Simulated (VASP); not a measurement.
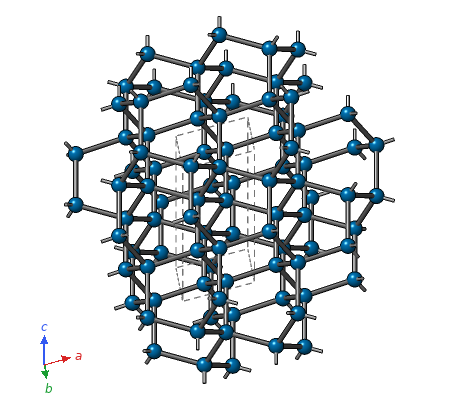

The net above was derived from one of the structures below (computed or model cells, partly hypothetical) by pruning terminal atoms and folding two-connected atoms into edges (only the bonds listed count; of a layer or chain structure one layer or chain is shown).

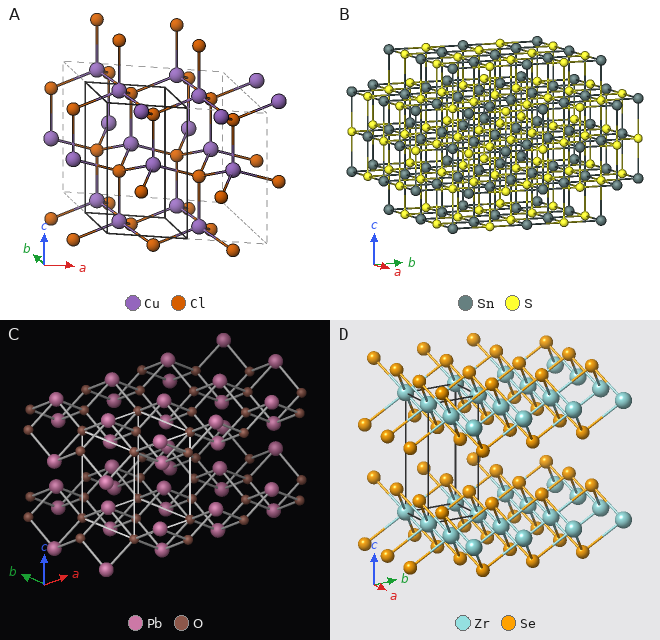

A: CuCl (bonds: Cl–Cu below 2.8 Å)
B: SnS (bonds: S–Sn below 3.3 Å)
C: PbO (bonds: O–Pb below 2.6 Å)
D: ZrSe2 (bonds: Se–Zr below 3 Å)
All are geometries used in or obtained from electronic-structure calculations.

**Which structure gives this net?**

A, CuCl: a uninodal 4-connected, three-periodic net; Cu and Cl are 4-connected nodes. It is the lon net, known from lonsdaleite, wurtzite and tridymite. The others give a uninodal 6-connected, three-periodic net (B), a uninodal 4-connected, two-periodic (layers) net (C) and a binodal (3,6)-connected, two-periodic (layers) net (D).

Cost: 4 timed runs behind this (inputs of 2 to 4 atoms) took 14 s to 2.1 min of wall time each, on 1 to 2 MPI ranks of various AMD EPYC and Intel Xeon processors. Launch command of the longest: `mpirun -np 2 vasp_std > vasp.out`. The hosts were shared, so the times are rough.
